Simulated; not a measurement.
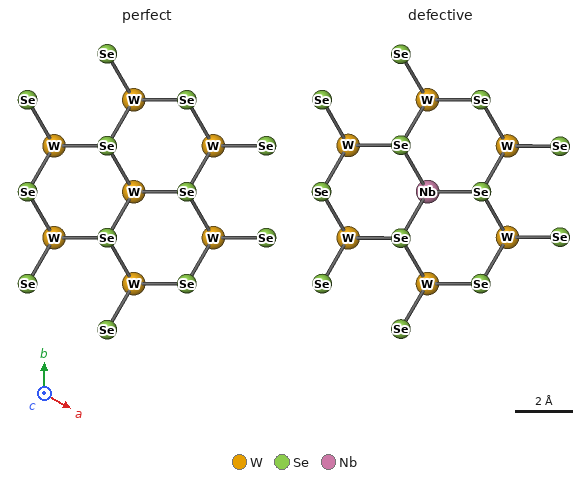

Left: perfect WSe$_{2}$. Right: the same region with one point defect, after relaxing the atoms in a supercell of 24 sites. The picture is a ball-and-stick view of the atoms within 5.4 Å of one point, in a slice 5.0 Å thick across the line of sight, seen along the c axis.

Level of theory: DFT PBE+D3(BJ), scalar-relativistic, plane waves, PAW. Settings: plane-wave cutoff 420 eV; k-point mesh 3 × 3 × 2; occupations gaussian; smearing width 0.01 eV; mesh shifted by (0, 0, 0.5); no spin polarisation. The cell is small and the k-mesh coarse, so the numbers are rough. A uniform background neutralises the charged cell. The axes drawn are those of the host's conventional cell.

> What kind of defect was made?

A tungsten atom is replaced by niobium.

The charge state of the cell is −1.

> What does the relaxation do around it?

In the host the W atom has 6 Se at 2.53 Å; the Nb atom ends with 6 Se at 2.56 Å. Of the host's atoms, a selenium atom moves furthest from its site, by 0.03 Å.

Wall-clock times with 24 atoms in the input, where recorded: PBE+D3(BJ) single point, 4.4 s on 4 threads of Intel Xeon 6975P-C (Granite Rapids); PBE+D3(BJ) relaxation, 2.9 min on 4 threads of Arm Neoverse V2. This isn't a like-for-like benchmark. The machines were shared, so the times are rough. The program was a development build.
